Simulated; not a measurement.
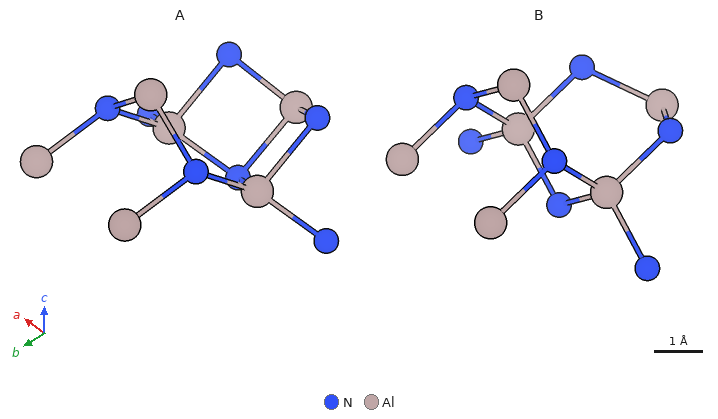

Two geometries of a slab of composition AlN (cut from the P6_3mc phase), drawn at one scale. One is the start of a relaxation, the other its converged end. A ball-and-stick model of the atoms within 4.2 Å of the atom that moves most (axes of the 3 × 1 repeat of the cell, outlined in the plane, without the vacuum (origin shifted)), seen from a free direction.

The calculation used DFT PBEsol, scalar-relativistic, plane waves, PAW. Set-up: plane-wave cutoff 420 eV; k-point mesh 9 × 5 × 1; occupations gaussian; smearing width 0.05 eV; no spin polarisation; dipole correction; atoms relaxed in a fixed cell; force threshold 0.02 eV/Å; at most 60 steps.

Q: Which geometry has the lower energy?

A: Structure A is the relaxed one. Case: (1 0 1) slab, atoms relaxed. The slab is the (1 0 1) face of AlN. The energy falls by 1.903 eV per cell of the calculation in 11 geometry steps. Largest force component: 2.7 eV/Å at the start, 0.017 eV/Å at the end. The largest move relative to the structure's centre is that of an N atom, 1.04 Å at 73° to the normal (+c side). By element the largest moves are N 1.04 Å, Al 0.30 Å. The cell stays as it was. Among the contacts that change: Al–N 3.080 → 1.928 Å, Al–N 1.904 → 2.004 Å, Al–N 1.904 → 1.971 Å, Al–N 1.891 → 1.824 Å. New near contacts form, among them: Al–N (3.08 → 1.93 Å). Among the angles between lasting bonds that change: N–Al–N 108.1° → 87.3°, N–Al–N 110.8° → 120.6°, N–Al–N 108.1° → 100.5°. The run may lie on a higher electronic state than the lowest, so the end point isn't shown to be the ground-state structure. The run took 12 min on 2 threads of Arm Neoverse V2, on a shared host, peak memory 1 GiB.
